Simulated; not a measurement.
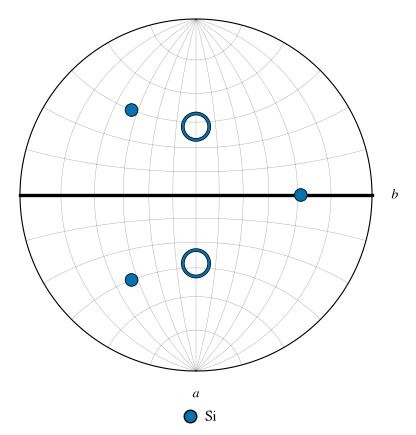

Directions from one silicon atom at (0, 0.346, 0.406) to its bonded neighbours, in stereographic projection down c (filled: above the plane of the page or in it, open: below). Crystal: Si, coordinates from a relaxation with DFT r2SCAN, scalar-relativistic, plane waves, PAW; the starting structure was generated, so it need not be a known form of this composition. Symmetry computed with spglib at a tolerance of 0.002 Å; standard conventional cell.

Neighbours are counted up to 2.58 Å for Si. The symmetry elements of the site are drawn in: heavy lines are mirror planes (a heavy rim: a mirror in the plane of the page); lens, triangle, square and hexagon are 2-, 3-, 4- and 6-fold axes, a lens in an open square is −4, a triangle in an open hexagon −6; thin dashed diameters join the ends of axes that lie in the page; a small open circle marks inversion.

```
Si
1.0
     3.44376    0.00000    0.00000
     0.00000    6.78105    0.00000
     0.00000    0.00000    6.02554
Si
8
Cartesian
  0.0000 2.3483 2.4485
  1.7219 2.3483 0.5643
  1.7219 1.0422 3.5770
  0.0000 1.0422 5.4613
  1.7219 5.7389 2.4485
  0.0000 5.7389 0.5643
  0.0000 4.4327 3.5770
  1.7219 4.4327 5.4613
```

Question: How many neighbours are there, and at what angles?

Answer: 5: 1 Si at 2.37 Å, 2 Si at 2.44 Å, 2 Si at 2.55 Å. Angles between bonds: 82° (2×), 85° (1×), 90° (1×), 105° (2×), 111° (2×), 145° (2×).

Question: What is the site's symmetry in the crystal?

Answer: Point group m (Cs), order 2: one mirror plane. In No. 64, Cmce this is Wyckoff position 8f.

Timing: the r2SCAN cell relaxation behind this (4 atoms in its input) took 2.9 min of wall time on one thread of Intel Xeon Platinum 8259CL (Skylake/Cascade Lake), with a peak memory of 0.89 GiB. Launch command: `dft run input.yaml --threads 1 --pin off --max-ram 2560MiB --backend cpu --events-out ev --progress --plain --runs-dir out`. The host was shared, and the program was a development build.
